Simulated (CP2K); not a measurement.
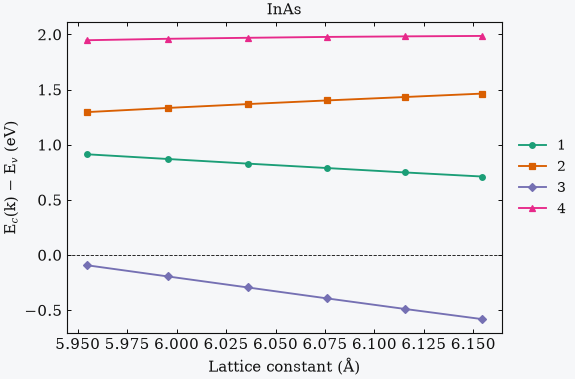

Lowest conduction level at each named k point, counted from the valence-band top at Γ. A negative value at Γ means that the s-like level, then filled, lies under the p-like triplet: the bands are inverted and there is no gap. The curves are numbered.

System: zincblende InAs, space group F-43m, 2 atoms in the primitive cell. The cell is scaled uniformly. Level of theory: PBEsol, POTENTIAL_UZH In GTH-PBE-q13, As GTH-PBE-q5; TZVP-MOLOPT-PBE-GTH basis, no spin polarisation, no spin-orbit coupling, 8×8×8 k mesh, Fermi-Dirac smearing of 0.05 eV; code CP2K 2026.2.

Question: Which curve belongs to which k point: K, L, X and Γ?

Answer: 1 is L; 2 is X; 3 is Γ; 4 is K. Γ falls by 0.49 eV, L falls by 0.20 eV, X rises by 0.16 eV and K rises by 0.04 eV.

Question: Which of these conduction levels is lowest, and does that change?

Answer: The lowest is the one at Γ, over the whole range.

The potentials were made for another functional. The basis of atomic orbitals isn't converged, which shifts gaps and empty levels. Spin-orbit coupling is left out, which matters for In and As. Measured InAs has a positive gap at its own volume; this functional understates it.

Cost: 6 timed runs behind this (PBEsol single point; inputs of 2 atoms) took 65 to 97 s of wall time each (median 78 s), on one thread of Intel Xeon Platinum 8259CL (Skylake/Cascade Lake). Launch command of the longest: `OMP_NUM_THREADS=1 cp2k.psmp -i inas_scf.inp -o inas_scf.out`. The hosts were shared with other jobs.
